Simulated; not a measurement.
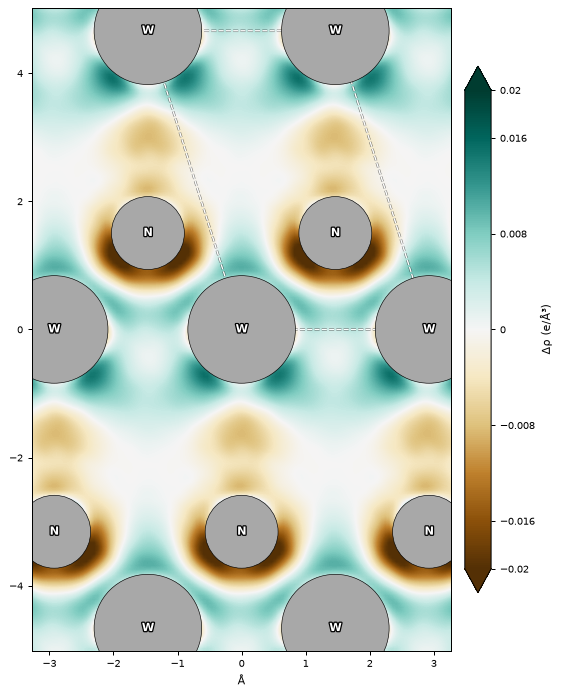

WN$_{2}$. Difference of the valence pseudo-densities of two functionals at the same geometry, on the (101) plane of the calculation cell: PBE less r2SCAN.

Both computed with an electronic-structure code (plane waves, PAW), on the same k-point mesh. Grey discs cover the atomic cores.

```yaml
crystal:
  lattice:
    - [2.92532, 0.00000, 0.00000]
    - [-1.46266, 2.53340, 0.00000]
    - [0.00000, 0.00000, 3.91260]
  atoms:
    - { symbol: W, position: [0.66667, 0.33333, 0.50000] }
    - { symbol: N, position: [0.00000, 0.00000, 0.81825] }
    - { symbol: N, position: [0.00000, 0.00000, 0.18175] }
```

> What does the difference map show?

Against r2SCAN, PBE gives more density around W (+0.005 e/Å³ on average at 1.1 Å from the nucleus) and less density around N (−0.010 e/Å³ on average at 0.8 Å from the nucleus).

Wall-clock times with 3 atoms in the input: PBE single point, 86 s; r2SCAN single point, 1.9 min. They ran on one thread of Intel Xeon at 2.5 GHz (Skylake/Cascade Lake). Each time covers all that its run computed. The hosts were shared, so the times are rough. The program was a development build.
